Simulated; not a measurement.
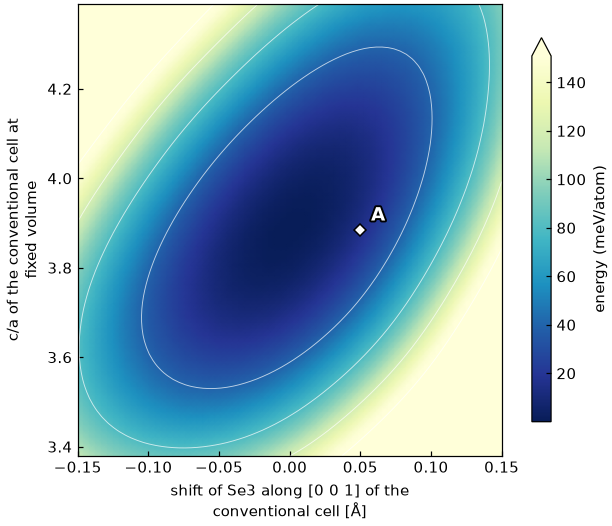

MoSe₂ (P6_3/mmc, No. 194; 6 atoms in the cell). The energy is mapped over a free internal coordinate and the cell. First axis: shift of Se3 along [0 0 1] of the conventional cell, Cartesian (0 0 1), its symmetry partners moved as symmetry demands (measured in the relaxed cell). Second axis: c/a of the conventional cell at fixed volume. Nothing is relaxed (all other coordinates fixed). The grid has 7 × 7 points. Points are written as (first, second). All energies are given in meV/atom relative to the lowest grid point. The band gap closes in part of the range. Level of theory: DFT PBE+D3(BJ), scalar-relativistic, plane waves, PAW. Settings: cutoff 420 eV, k-mesh 9×9×2 in the order of the run's cell vectors, gaussian smearing 0.05 eV, no spin polarisation.

The picture shows a smooth colour map with a few white contour lines, one colour for all values above the top of the scale, the point A. Between grid points the surface is interpolated.

Q: Is A at rest? If not, where is it pushed?

A: A, at (0.05 Å, 3.885), is not a stationary point. The computed force is 610 meV/atom for each Å towards smaller values of the first coordinate and 94 meV/atom for each unit towards larger values of the second coordinate.

PAW datasets: the set soft_1.

Cost: the run behind this (6 atoms in its input) took 7.9 min of wall time on 2 threads of Arm Neoverse N1. Command: `dft run input.yaml --threads 2 --pin off --max-ram 4096MiB --backend cpu --events-out ev --progress --plain --runs-dir out`. The host was shared, and the program was a development build.
